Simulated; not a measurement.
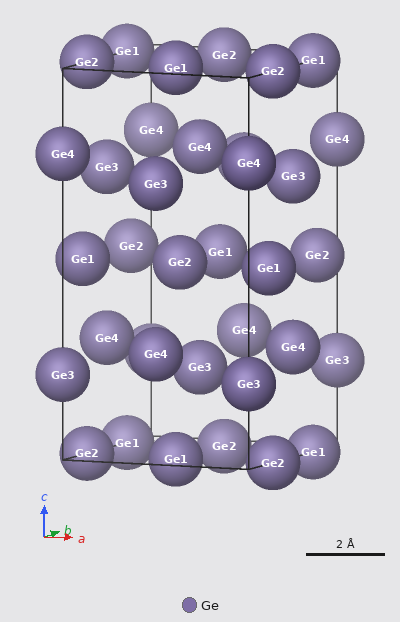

Figure 1. The structure (spheres-only view of the cell 4 times as large as that of the calculation, set on its symmetry axes, seen slightly off an axis; atoms are numbered from 1 in the order of the input).

**Two runs on Ge**

System: Ge (Fmmm, 4 atoms in the cell).
Method of the first run: Kohn-Sham DFT of a periodic cell, HSE06 form with a typed share of exact exchange, built-in PAW, no spin polarisation.

The structure derives from a Materials Project entry. Text and figures count atoms from 1; the logs count them from 0 in places.

**Input file, the first run**
```yaml
crystal:
  lattice:
    - [0.0, 2.88574, 5.115665]
    - [2.630497, 0.0, 5.115665]
    - [2.630497, 2.88574, 0.0]
  atoms:
    - { symbol: Ge, position: [0.72649, 0.27351, 0.72649] }
    - { symbol: Ge, position: [0.27351, 0.72649, 0.27351] }
    - { symbol: Ge, position: [0.218133, 0.218133, 0.781867] }
    - { symbol: Ge, position: [0.781867, 0.781867, 0.218133] }
hamiltonian:
  xc: { exchange: pbe, correlation: pbe, exx: { coeff: 0.4, omega: 0.2 } }
  pseudopotentials: { kind: paw }
kpoints:
  mp_grid: { grid: [4, 4, 4] }
scf:
  occupations: { method: fermi_dirac, width: 0.05 }
output:
  forces: true
  stress: true
  eigenvalues: true
  write_density: true
  write_potential: true
  elf: true
  volumetric_format: npy
```

Command:
```bash
dft run input.yaml --threads 2 --pin off --max-ram 5632MiB --backend cpu --events-out ev --progress --plain --runs-dir out
```

Hardware: 2 threads of Intel Xeon @ 2.70GHz, 189 GiB of memory available, shared host.

**Output, shortened to warnings, some set-up lines, iterations and results (the first run)**
```
Warning: output.stress: scf.convergence.dr2_threshold = 1e-7 eV (the SCF's general default) is looser than the 4e-10 eV advised for a printed stress (1e-10 eV for each atom of the cell: 4). What an SCF threshold leaves in a stress goes as its square root, and in the free energy as the threshold itself, and one threshold admits the most on a small cell: of the crystals measured, under no hybrid …
Warning: output.stress: scf.exx.energy_threshold = 1e-6 eV is looser than the 4e-8 eV advised for a stress under a hybrid functional (1e-8 eV for each atom of the cell: 4). Every SCF of the exchange loop can meet its threshold on dr2 while the loop round them stops early: no threshold on dr2 bounds what that leaves in the stress. Set scf.exx.energy_threshold to 4e-8 eV or tighter. The threshold …
Basis set: ecut = 420 eV, 1525 PW (Γ), exchange–correlation on 80×80×54 points (8 copies of the dense FFT grid, shifted against one another)
Symmetry: 8 space group operations
k-points: 18 of 64
Initial density: superposition of atomic densities (neutral atoms: chi_scale 0, normalization atom), corrected by the library's trained network
[...]
SCF iter   1: F=—  HF=-17179.006949 eV  |F-HF|=—  |Δ(HF+E_count)|=         —  Δρ=2.51e-3  dr2=9.45e-3  ethr=1.77e-3  ⟨swp⟩=6.0  Hψ=2265  notcnv=0
SCF iter   2: F=—  HF=-17179.005544 eV  |F-HF|=—  |Δ(HF+E_count)|=   1.40e-3  Δρ=9.83e-4  dr2=5.83e-4  ethr=1.02e-6  ⟨swp⟩=3.1  Hψ=2693  notcnv=0
SCF iter   3: F=—  HF=-17179.005598 eV  |F-HF|=—  |Δ(HF+E_count)|=   5.37e-5  Δρ=3.59e-4  dr2=7.35e-5  ethr=1.02e-6  ⟨swp⟩=3.0  Hψ=1206  notcnv=0
SCF iter   4: F=—  HF=-17179.005630 eV  |F-HF|=—  |Δ(HF+E_count)|=   3.19e-5  Δρ=7.07e-5  dr2=2.29e-6  ethr=1.31e-7  ⟨swp⟩=3.0  Hψ=1273  notcnv=0
SCF iter   5: F=—  HF=-17179.005632 eV  |F-HF|=—  |Δ(HF+E_count)|=   1.77e-6  Δρ=2.19e-5  dr2=1.97e-7  ethr=4.09e-9  ⟨swp⟩=4.0  Hψ=1849  notcnv=0
[... 16 lines ...]
SCF 3 converged in 7 iterations: F = -17184.055813 eV  dr2 = 1.94e-10
SCF iter   1: F=—  HF=-17184.055804 eV  |F-HF|=—  |Δ(HF+E_count)|=         —  Δρ=7.65e-6  dr2=1.87e-8  ethr=7.06e-9  ⟨swp⟩=4.6  Hψ=1332  notcnv=0
SCF iter   2: F=—  HF=-17184.055804 eV  |F-HF|=—  |Δ(HF+E_count)|=   6.34e-8  Δρ=3.46e-6  dr2=3.31e-9  ethr=3.07e-11  ⟨swp⟩=4.1  Hψ=2113  notcnv=0  defer=1
SCF iter   3: F=-17184.055804 eV  HF=-17184.055804 eV  |F-HF|=3.75e-10  |Δ(HF+E_count)|=   5.90e-8  Δρ=1.36e-6  dr2=5.59e-10  ethr=5.69e-12  ⟨swp⟩=3.2  Hψ=1523  notcnv=0  …
SCF 4 converged in 3 iterations: F = -17184.055804 eV  dr2 = 5.59e-10
  Residual-converged pass: ⟨swp⟩=3.0  Hψ=1255  notcnv=0  max |occ|·‖R‖ = 2.7e-7 eV (tolerance 2.7e-7 eV)  dr2=5.76e-10  dr2_onsite=1.56e-9  max |Δocc| = 7.9e-13
hybrid outer 3: dexx = +1.190e-8 eV, tail = 4.46e-9 eV, Δε = 3.39e-4 eV (about 8.28e-5 eV left of the loop's levels), ΔF = 2.16e-4 eV/Å (tail 1.77e-4)
hybrid SCF converged: 3 outer / 15 inner (+7 warm-up), last move |dexx| = 1.19e-8 eV, tail = 4.46e-9 eV
Stability not checked: this state was not tested for a lower state beside it, because the functional holds exact exchange (a hybrid, or Hartree-Fock), whose exchange loop this test does not read (fock_operator; see scf.lower_state_search)
Free energy (F): -17184.055804 eV
Frozen-core exchange: fock
Harris-Foulkes:  -17184.055804 eV  (|F-HF|=3.75e-10)
Internal energy: -17184.042536 eV  (E = F + TS)
E sigma→0 (E₀):  -17184.049170 eV
Entropy (-TS):   -0.013268 eV (-3.317 meV/atom)
Fermi energy:    10.477290 eV
--- Per-component energies (eV) ---
  E_band       = -725.766702
  E_kinetic    = 434.276920
  E_local      = -8748.431701  (includes V_loc(G=0)·N_el)
  E_nonlocal   = 1669.656877
  E_hartree    = 3836.018055
  E_xc         = -207.819876
  E_vxc        = -176.988241  (∫ρ·V_xc dr)
  E_exx        = -348.942199  (= α·E_x^exact, valence–valence)
  E_paw        = -7820.268009  (= ΣΔE_a)
  E_vpaw       = -878.432732  (= ΣTr[D̂ρ^β])
  E_aug_tail   = 0.001271  (compensation charges beyond the density's cutoff)
  E_ewald      = -5996.134398
  E_core_change = -2.399477  (= ΣΔE_core)
  E_smearing   = -0.013268  (= −TS)
  E_closure    = 0.000000  (closes the sum)
  Σ components = -17184.055804   (vs F -17184.055804, Δ=3.64e-12)
--- Forces (eV/Å), atoms counted from 1 ---
  atom   1  Ge     0.00000000     0.21023443     0.00000000
  atom   2  Ge     0.00000000    -0.21023443     0.00000000
  atom   3  Ge     0.00000000     0.00000000    -0.29711037
  atom   4  Ge     0.00000000     0.00000000     0.29711037
  max |Σ_I F_I| component: 0.00e0 eV/Å
--- Stress (GPa, compression-positive) ---
       -6.766442       0.000000       0.000000
        0.000000       0.292773       0.000000
        0.000000       0.000000      -7.482715
  P = ⅓ Tr σ = -4.6521 GPa (-46.521 kbar)
```

The input of the second run differs as follows (lines with − go, lines with + come):
```diff
-  xc: { exchange: pbe, correlation: pbe, exx: { coeff: 0.4, omega: 0.2 } }
+  xc: { exchange: pbe, correlation: pbe, exx: { coeff: 0.25, omega: 0.2 } }
```

How does the second run compare with the first run?

The total energies belong to different methods, so their difference says nothing on which is more stable or more accurate. The pressure goes from −4.65 to −2.97 GPa. The largest force goes from 0.297 to 0.233 eV/Å. The SCF takes 20 iterations against 22.

**Output, shortened to warnings, some set-up lines, iterations and results (the second run)**
```
Warning: output.stress: scf.convergence.dr2_threshold = 1e-7 eV (the SCF's general default) is looser than the 4e-10 eV advised for a printed stress (1e-10 eV for each atom of the cell: 4). What an SCF threshold leaves in a stress goes as its square root, and in the free energy as the threshold itself, and one threshold admits the most on a small cell: of the crystals measured, under no hybrid …
Warning: output.stress: scf.exx.energy_threshold = 1e-6 eV is looser than the 4e-8 eV advised for a stress under a hybrid functional (1e-8 eV for each atom of the cell: 4). Every SCF of the exchange loop can meet its threshold on dr2 while the loop round them stops early: no threshold on dr2 bounds what that leaves in the stress. Set scf.exx.energy_threshold to 4e-8 eV or tighter. The threshold …
Basis set: ecut = 420 eV, 1525 PW (Γ), exchange–correlation on 80×80×54 points (8 copies of the dense FFT grid, shifted against one another)
Symmetry: 8 space group operations
k-points: 18 of 64
Initial density: superposition of atomic densities (neutral atoms: chi_scale 0, normalization atom), corrected by the library's trained network
[...]
SCF iter   1: F=—  HF=-17179.005374 eV  |F-HF|=—  |Δ(HF+E_count)|=         —  Δρ=2.48e-3  dr2=9.33e-3  ethr=1.77e-3  ⟨swp⟩=6.0  Hψ=2265  notcnv=0
SCF iter   2: F=—  HF=-17179.004070 eV  |F-HF|=—  |Δ(HF+E_count)|=   1.30e-3  Δρ=9.80e-4  dr2=5.81e-4  ethr=1.02e-6  ⟨swp⟩=3.1  Hψ=2596  notcnv=0
SCF iter   3: F=—  HF=-17179.004129 eV  |F-HF|=—  |Δ(HF+E_count)|=   5.94e-5  Δρ=3.55e-4  dr2=7.11e-5  ethr=1.02e-6  ⟨swp⟩=3.0  Hψ=1220  notcnv=0
SCF iter   4: F=—  HF=-17179.004161 eV  |F-HF|=—  |Δ(HF+E_count)|=   3.20e-5  Δρ=6.93e-5  dr2=2.18e-6  ethr=1.27e-7  ⟨swp⟩=3.0  Hψ=1271  notcnv=0
SCF iter   5: F=—  HF=-17179.004163 eV  |F-HF|=—  |Δ(HF+E_count)|=   1.73e-6  Δρ=2.07e-5  dr2=1.81e-7  ethr=3.90e-9  ⟨swp⟩=4.0  Hψ=1772  notcnv=0
[... 13 lines ...]
SCF iter   2: F=—  HF=-17182.062974 eV  |F-HF|=—  |Δ(HF+E_count)|=   6.21e-6  Δρ=1.61e-5  dr2=1.54e-7  ethr=4.45e-9  ⟨swp⟩=4.1  Hψ=2084  notcnv=0
SCF iter   3: F=—  HF=-17182.062975 eV  |F-HF|=—  |Δ(HF+E_count)|=   1.95e-7  Δρ=6.76e-6  dr2=2.40e-8  ethr=1.83e-10  ⟨swp⟩=3.6  Hψ=1717  notcnv=0  defer=1
SCF iter   4: F=—  HF=-17182.062975 eV  |F-HF|=—  |Δ(HF+E_count)|=   1.48e-8  Δρ=3.39e-6  dr2=3.05e-9  ethr=2.62e-11  ⟨swp⟩=3.1  Hψ=1699  notcnv=0  defer=1
SCF iter   5: F=-17182.062975 eV  HF=-17182.062975 eV  |F-HF|=7.35e-10  |Δ(HF+E_count)|=   6.12e-9  Δρ=6.53e-7  dr2=3.86e-10  ethr=4.54e-12  ⟨swp⟩=3.6  Hψ=1698  notcnv=0  …
SCF 3 converged in 5 iterations: F = -17182.062975 eV  dr2 = 3.86e-10
  Residual-converged pass: ⟨swp⟩=3.0  Hψ=1347  notcnv=0  max |occ|·‖R‖ = 2.7e-7 eV (tolerance 2.7e-7 eV)  dr2=3.87e-10  dr2_onsite=5.69e-10  max |Δocc| = 3.2e-13
hybrid outer 2: dexx = +2.335e-6 eV, tail = 5.14e-8 eV, Δε = 3.33e-3 eV (about 9.52e-5 eV left of the loop's levels), ΔF = 3.76e-3 eV/Å (tail 9.14e-4)
hybrid SCF converged: 2 outer / 13 inner (+7 warm-up), last move |dexx| = 2.34e-6 eV, tail = 5.14e-8 eV
Stability not checked: this state was not tested for a lower state beside it, because the functional holds exact exchange (a hybrid, or Hartree-Fock), whose exchange loop this test does not read (fock_operator; see scf.lower_state_search)
Free energy (F): -17182.062972 eV
Frozen-core exchange: fock
Harris-Foulkes:  -17182.062972 eV  (|F-HF|=7.35e-10)
Internal energy: -17182.048871 eV  (E = F + TS)
E sigma→0 (E₀):  -17182.055921 eV
Entropy (-TS):   -0.014101 eV (-3.525 meV/atom)
Fermi energy:    10.502392 eV
--- Per-component energies (eV) ---
  E_band       = -633.354290
  E_kinetic    = 436.885341
  E_local      = -8745.272395  (includes V_loc(G=0)·N_el)
  E_nonlocal   = 1667.937531
  E_hartree    = 3831.017712
  E_xc         = -242.722699
  E_vxc        = -206.793185  (∫ρ·V_xc dr)
  E_exx        = -217.691286  (= α·E_x^exact, valence–valence)
  E_paw        = -7914.610390  (= ΣΔE_a)
  E_vpaw       = -1012.764989  (= ΣTr[D̂ρ^β])
  E_aug_tail   = 0.001273  (compensation charges beyond the density's cutoff)
  E_ewald      = -5996.134398
  E_core_change = -1.459560  (= ΣΔE_core)
  E_smearing   = -0.014101  (= −TS)
  E_closure    = -0.000001  (closes the sum)
  Σ components = -17182.062972   (vs F -17182.062972, Δ=-3.64e-12)
--- Forces (eV/Å), atoms counted from 1 ---
  atom   1  Ge     0.00000000     0.19819820     0.00000000
  atom   2  Ge     0.00000000    -0.19819820     0.00000000
  atom   3  Ge     0.00000000     0.00000000    -0.23281041
  atom   4  Ge     0.00000000     0.00000000     0.23281041
  max |Σ_I F_I| component: 2.78e-17 eV/Å
--- Stress (GPa, compression-positive) ---
       -4.729840       0.000000       0.000000
        0.000000       1.760723       0.000000
        0.000000       0.000000      -5.947969
  P = ⅓ Tr σ = -2.9724 GPa (-29.724 kbar)
```

**The two runs side by side**

```tsv
quantity	the first run	the second run
outcome	converged	converged
free energy per atom (eV)	−4296.0140	−4295.5157
energy per atom, smearing taken to zero (eV)	−4296.0123	−4295.5140
gap on the mesh (eV)	0.00	0.00
pressure (GPa)	−4.65	−2.97
largest force (eV/Å)	0.297	0.233
SCF iterations	22	20
irreducible k-points	18	18
plane waves at Γ	1525	1525
wall time (shared host)	83 s	68 s
```

For both runs: Warnings: the exchange loop's threshold is looser than advised for the stress; the SCF threshold is looser than advised for the printed stress.
